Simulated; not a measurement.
**What a change does: single-point calculation on Ir**

System: Ir (1 atom in the cell).
Method of run 1: DFT, PBE, all-electron LAPW, scalar-relativistic, no spin polarisation.

The structure derives from an entry of the Crystallography Open Database. Text and figures count atoms from 1; the logs count them from 0 in places.

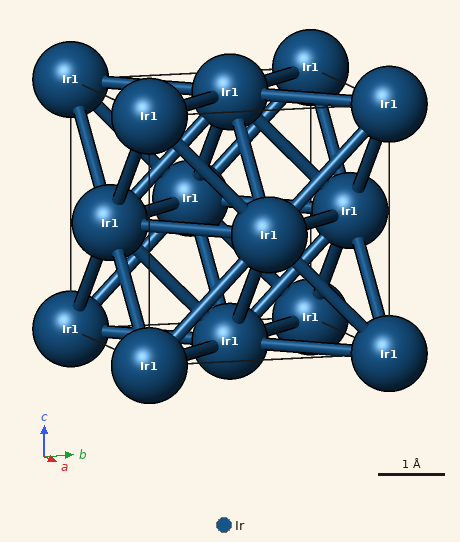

The structure (ball-and-stick view of the cell 4 times as large as that of the calculation, set on its symmetry axes, seen slightly off an axis; atoms are numbered from 1 in the order of the input). Near neighbours in the crystal (not all of them lie inside the picture): Ir has 12 Ir at 2.71 Å.

Input file, run 1:
```yaml
crystal:
  lattice:
    - [0.0, 1.9197, 1.9197]
    - [1.9197, 0.0, 1.9197]
    - [1.9197, 1.9197, 0.0]
  atoms:
    - { symbol: Ir, position: [0.0, 0.0, 0.0] }
kpoints:
  mp_grid: { grid: [18, 18, 18] }
scf:
  occupations: { method: gaussian, width: 0.2 }
hamiltonian:
  xc: pbe
  pseudopotentials: { kind: all_electron, lapw: { basis_error: 0.0005 } }
output:
  forces: true
  stress: true
  eigenvalues: true
```

Hardware: 1 thread of an x86-64 CPU, shared host.

Output, shortened to warnings, some set-up lines, iterations and results (run 1):
```
Basis set: ecut = 304.50331501389724 eV, 169 PW (Γ), exchange–correlation at level 2
Symmetry: 48 space group operations
k-points: 195 of 5832
Initial density: superposition of atomic densities (chi_scale 0.1, normalization cell)
[...]
SCF iter   1: F=—  HF=-485026.049089 eV  |F-HF|=—  |Δ(HF+E_count)|=         —  Δρ=1.71e-2  dr2=1.62e-2  ethr=3.89e-5  ⟨swp⟩=3.4  Hψ=31819  notcnv=0
SCF iter   2: F=—  HF=-485025.983265 eV  |F-HF|=—  |Δ(HF+E_count)|=   6.58e-2  Δρ=6.24e-3  dr2=2.63e-3  ethr=3.89e-5  ⟨swp⟩=2.5  Hψ=14256  notcnv=0
SCF iter   3: F=—  HF=-485025.981471 eV  |F-HF|=—  |Δ(HF+E_count)|=         —  Δρ=3.54e-3  dr2=8.23e-4  ethr=6.41e-6  ⟨swp⟩=2.0  Hψ=14151  notcnv=0
SCF iter   4: F=—  HF=-485025.981822 eV  |F-HF|=—  |Δ(HF+E_count)|=   3.51e-4  Δρ=9.76e-4  dr2=6.94e-5  ethr=1.69e-7  ⟨swp⟩=2.0  Hψ=24074  notcnv=0
SCF iter   5: F=—  HF=-485025.981870 eV  |F-HF|=—  |Δ(HF+E_count)|=   4.75e-5  Δρ=7.06e-5  dr2=3.94e-7  ethr=1.69e-7  ⟨swp⟩=2.0  Hψ=14151  notcnv=0
SCF iter   6: F=-485025.981870 eV  HF=-485025.981870 eV  |F-HF|=1.75e-9  |Δ(HF+E_count)|=   2.55e-7  Δρ=2.81e-6  dr2=3.10e-10  ethr=9.60e-10  ⟨swp⟩=3.0  Hψ=14644  notcnv=0
SCF 1 converged in 6 iterations: F = -485025.981870 eV  dr2 = 3.10e-10
SCF converged after 6 iterations
Free energy (F): -485025.981870 eV
Harris-Foulkes:  -485025.981870 eV  (|F-HF|=1.75e-9)
Internal energy: -485025.963303 eV  (E = F + TS)
E sigma→0 (E₀):  -485025.972586 eV
Entropy (-TS):   -0.018567 eV (-18.567 meV/atom)
Fermi energy:    32.013159 eV
--- Per-component energies (eV) ---
  E_band       = -2865.463484
  E_kinetic    = 548828.050175
  E_xc         = -9475.604554
  E_electrostatic = -1024378.408924  (all electrons and nuclei)
  E_smearing   = -0.018567  (= −TS)
  E_closure    = 0.000000  (closes the sum)
  E_atoms      = -485016.743210  (free atoms, spherical and without spin; not in F)
  Σ components = -485025.981870   (vs F -485025.981870, Δ=0.00e0)
  Basis errors (estimates in eV, not in F): energy 1.1e-4 per atom: plane waves 9.3e-5 (4.7e-5 summed), levels above the bands 0.0e0, relativity 4.2e-8, radial functions 2.1e-5, core shells 4.0e-7; eigenvalues (radial functions only) 7.4e-7; not estimated: angular momenta, meshes, grids; target …
--- Forces (eV/Å), atoms counted from 1 ---
  atom   1  Ir    -0.00000000    -0.00000000    -0.00000000
  max |Σ_I F_I| component: 3.78e-31 eV/Å
--- Stress (GPa, compression-positive) ---
        9.048453       0.000000      -0.000000
        0.000000       9.048453      -0.000000
       -0.000000      -0.000000       9.048453
  P = ⅓ Tr σ = 9.0485 GPa (90.485 kbar)
```

The input of run 2 differs as follows (lines with − go, lines with + come):
```diff
-  occupations: { method: gaussian, width: 0.2 }
+  occupations: { method: fermi_dirac, width: 0.01 }
```

What does this change do to the results?

The total energy of run 2 is 0.6 meV per atom higher, which comes with the changed settings and measures no stability. The pressure goes from 9.05 to 8.86 GPa. The number of SCF iterations is the same.

Output, shortened to warnings, some set-up lines, iterations and results (run 2):
```
Basis set: ecut = 304.50331501389724 eV, 169 PW (Γ), exchange–correlation at level 2
Symmetry: 48 space group operations
k-points: 195 of 5832
Initial density: superposition of atomic densities (chi_scale 0.1, normalization cell)
[...]
SCF iter   1: F=—  HF=-485026.039625 eV  |F-HF|=—  |Δ(HF+E_count)|=         —  Δρ=1.71e-2  dr2=1.61e-2  ethr=3.89e-5  ⟨swp⟩=3.4  Hψ=31819  notcnv=0
SCF iter   2: F=—  HF=-485025.973564 eV  |F-HF|=—  |Δ(HF+E_count)|=   6.61e-2  Δρ=6.26e-3  dr2=2.65e-3  ethr=3.89e-5  ⟨swp⟩=3.0  Hψ=15612  notcnv=0
SCF iter   3: F=—  HF=-485025.971779 eV  |F-HF|=—  |Δ(HF+E_count)|=         —  Δρ=3.53e-3  dr2=8.20e-4  ethr=6.46e-6  ⟨swp⟩=2.0  Hψ=14760  notcnv=0
SCF iter   4: F=—  HF=-485025.972122 eV  |F-HF|=—  |Δ(HF+E_count)|=   3.43e-4  Δρ=9.73e-4  dr2=6.91e-5  ethr=1.69e-7  ⟨swp⟩=2.0  Hψ=24464  notcnv=0
SCF iter   5: F=—  HF=-485025.972169 eV  |F-HF|=—  |Δ(HF+E_count)|=   4.70e-5  Δρ=7.08e-5  dr2=3.97e-7  ethr=1.69e-7  ⟨swp⟩=2.0  Hψ=14096  notcnv=0
SCF iter   6: F=-485025.972169 eV  HF=-485025.972169 eV  |F-HF|=1.69e-9  |Δ(HF+E_count)|=   2.55e-7  Δρ=2.71e-6  dr2=2.84e-10  ethr=9.68e-10  ⟨swp⟩=3.0  Hψ=14586  notcnv=0
SCF 1 converged in 6 iterations: F = -485025.972169 eV  dr2 = 2.84e-10
SCF converged after 6 iterations
Free energy (F): -485025.972169 eV
Harris-Foulkes:  -485025.972169 eV  (|F-HF|=1.69e-9)
Internal energy: -485025.971816 eV  (E = F + TS)
E sigma→0 (E₀):  -485025.971993 eV
Entropy (-TS):   -0.000353 eV (-0.353 meV/atom)
Fermi energy:    32.031274 eV
--- Per-component energies (eV) ---
  E_band       = -2865.540794
  E_kinetic    = 548828.007770
  E_xc         = -9475.601237
  E_electrostatic = -1024378.378348  (all electrons and nuclei)
  E_smearing   = -0.000353  (= −TS)
  E_closure    = 0.000000  (closes the sum)
  E_atoms      = -485016.743210  (free atoms, spherical and without spin; not in F)
  Σ components = -485025.972169   (vs F -485025.972169, Δ=0.00e0)
  Basis errors (estimates in eV, not in F): energy 1.1e-4 per atom: plane waves 9.3e-5 (4.7e-5 summed), levels above the bands 0.0e0, relativity 4.2e-8, radial functions 2.1e-5, core shells 4.0e-7; eigenvalues (radial functions only) 7.4e-7; not estimated: angular momenta, meshes, grids; target …
--- Forces (eV/Å), atoms counted from 1 ---
  atom   1  Ir     0.00000000    -0.00000000     0.00000000
  max |Σ_I F_I| component: 2.05e-31 eV/Å
--- Stress (GPa, compression-positive) ---
        8.859115       0.000000      -0.000000
        0.000000       8.859115       0.000000
       -0.000000       0.000000       8.859115
  P = ⅓ Tr σ = 8.8591 GPa (88.591 kbar)
```

The two runs side by side:

```tsv
quantity	run 1	run 2
outcome	converged	converged
free energy per atom (eV)	−485025.9819	−485025.9722
energy per atom, smearing taken to zero (eV)	−485025.9726	−485025.9720
pressure (GPa)	9.05	8.86
largest force (eV/Å)	0.000	0.000
SCF iterations	6	6
irreducible k-points	195	195
plane waves at Γ	169	169
wall time (shared host)	20 s	19 s
```

For both runs: Spin–orbit coupling is left out, which matters for Ir. For run 1: The cell is under a pressure of 9.0 GPa at this level, so it is not at its volume of zero pressure. For run 2: The cell is under a pressure of 8.9 GPa at this level, so it is not at its volume of zero pressure.
